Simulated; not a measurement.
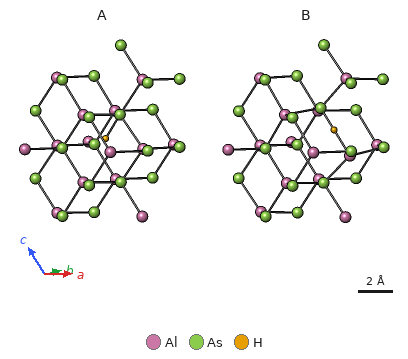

Two geometries of a defect cell of composition Al16As16H (cell charge +1), drawn at one scale. One is the start of a relaxation, the other its converged end. The picture is a ball-and-stick view of the atoms within 5.8 Å of the atom that moves most (axes of the larger cell on standard axes (2 times the calculation's cell) (origin shifted)), seen from a free direction.

The calculation used DFT PBE, scalar-relativistic, plane waves, PAW. Settings: plane-wave cutoff 420 eV; k-point mesh 2 × 2 × 2; occupations gaussian; smearing width 0.01 eV; mesh shifted by (0.5, 0.5, 0.5); no spin polarisation; atoms relaxed in a fixed cell; force threshold 0.025 eV/Å; at most 45 steps.

Which one is relaxed?

Answer. Structure B is the relaxed one. Case: H interstitial, charge +1, atoms relaxed at the host's cell. After 13 geometry steps the energy has fallen by 0.848 eV per cell of the calculation. Largest force component: 0.83 eV/Å at the start, 0.0098 eV/Å at the end. The forces were under the threshold at step 11 (counted from 0), but the run went on from there. The atom that moves furthest is the H atom (1.75 Å along [3 0 1]). Largest moves by element: H 1.75 Å, Al 0.45 Å, As 0.44 Å. The cell stays as it was. Among the contacts that change: Al–As 2.528 → 3.401 Å, Al–H 2.572 → 1.844 Å, As–H 1.742 → 1.558 Å, Al–As 2.622 → 2.497 Å. New near contacts form, among them: Al–H (2.57 → 1.84 Å). Near contacts open, among them: Al–As (2.53 → 3.40 Å). Among the angles between lasting bonds that change: Al–As–H 177.5° → 101.0°, Al–As–H 73.4° → 101.1°, Al–As–H 73.5° → 101.2°.

Limits of the set-up: the cell is charged, on a uniform background, and energies carry no finite-size correction.

The PBE relaxation behind this (33 atoms in its input) took 4.3 min of wall time on 4 threads of AMD EPYC 7B13 (Zen 3), with a peak memory of 2.7 GiB. Command: `dft run input.yaml --threads 4 --pin off --max-ram 10240MiB --backend cpu --events-out ev --progress --plain --runs-dir out`. The machine was shared, so the time is rough. The program was a development build.
